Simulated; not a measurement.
The structure in question:

```xyz
4
Lattice="2.9833 0.0000 0.0000 -1.4917 2.5836 0.0000 0.0000 0.0000 5.5687" Properties=species:S:1:pos:R:3 pbc="T T T"
Nb    0.0000    1.7224    1.3922
Nb    1.4917    0.8612    4.1766
N     1.4628    2.5548    5.5399
N     1.4628    2.5548    2.7555
```

What does this file describe?

Answer. The stoichiometry is NbN. Space group: P1, with no symmetry beyond the lattice. It is a distorted form of a primitive hexagonal structure, space group P6_3/mmc (No. 194) within 0.25 Å: anti-NiAs type. Atoms per cell: 4 (2 Nb, 2 N).

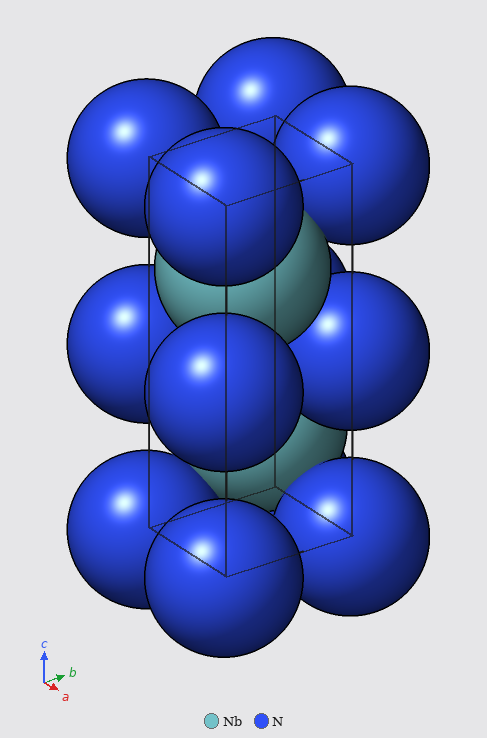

The image is a space-filling drawing of a crystal, viewed slightly off an axis. The unit cell is drawn as a box. Colours: niobium teal, nitrogen blue.

Its origin is a structure as deposited in the Crystallography Open Database. The cell was then strained or its atoms displaced on purpose. It was the input of a calculation with the program.

Cost: the PBE single point behind this (4 atoms in its input) needed 35 s of wall time on one thread of AMD EPYC 9R45 (Zen 5), with a peak memory of 1.6 GiB. The host was shared, so the time is rough. The program was a development build.
